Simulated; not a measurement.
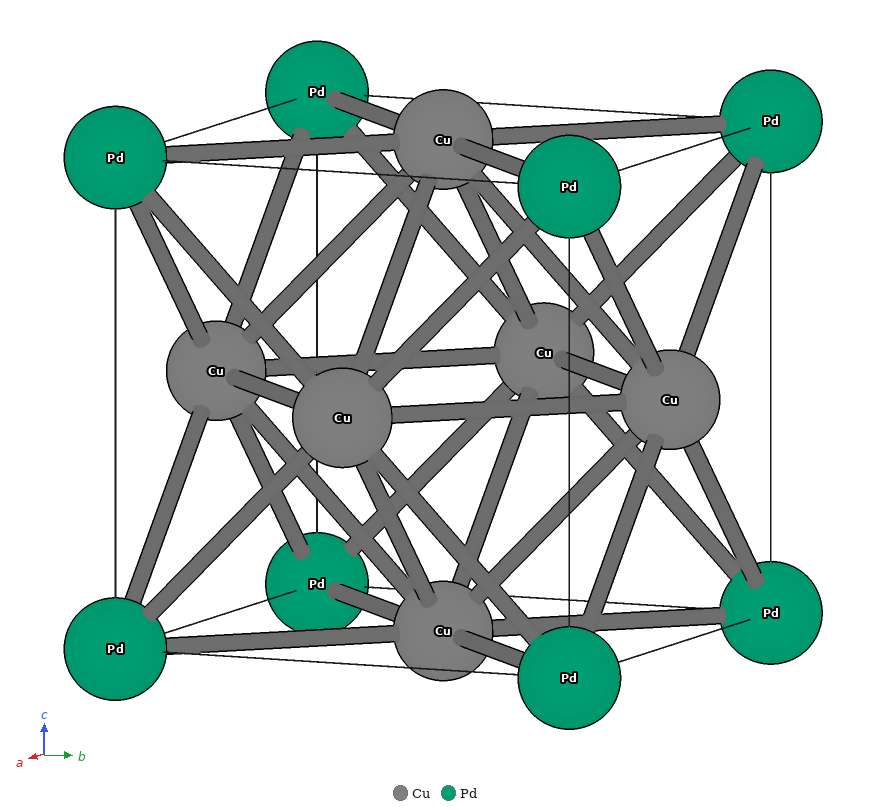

A ball-and-stick rendering, viewed slightly off an axis. The frame is the conventional unit cell; atoms at its boundary are shown with their periodic copies. Cell: a = 3.654 Å, b = 3.654 Å, c = 3.654 Å, α = 90.00°, β = 90.00°, γ = 90.00°.

Summary of the structure:

The material is Cu3Pd. Its lattice is primitive cubic, its space group Pm-3m (No. 221). Structure type: Cu₃Au (L1₂) type. It has 4 atoms to the cell (3 Cu, 1 Pd). Cu is coordinated by eight Cu and four Pd in a cuboctahedral arrangement (about 2.6 Å to Cu, 2.6 Å to Pd). Around each Pd lie twelve Cu in a cuboctahedral arrangement at about 2.6 Å. The bonds build a three-dimensional framework.

The structure comes from a structure as deposited in the Crystallography Open Database. Earlier steps of the study, as a rule a relaxation of our own, may have changed the cell and positions, so they can lie some per cent off the listed ones. It was run through an electronic-structure code as a DFT input.

Run time: the PBEsol single point behind this (4 atoms in its input) needed 64 s (wall time) on one thread of Arm Neoverse V1, with a peak memory of 0.52 GiB. The host was shared, and the program was a development build.
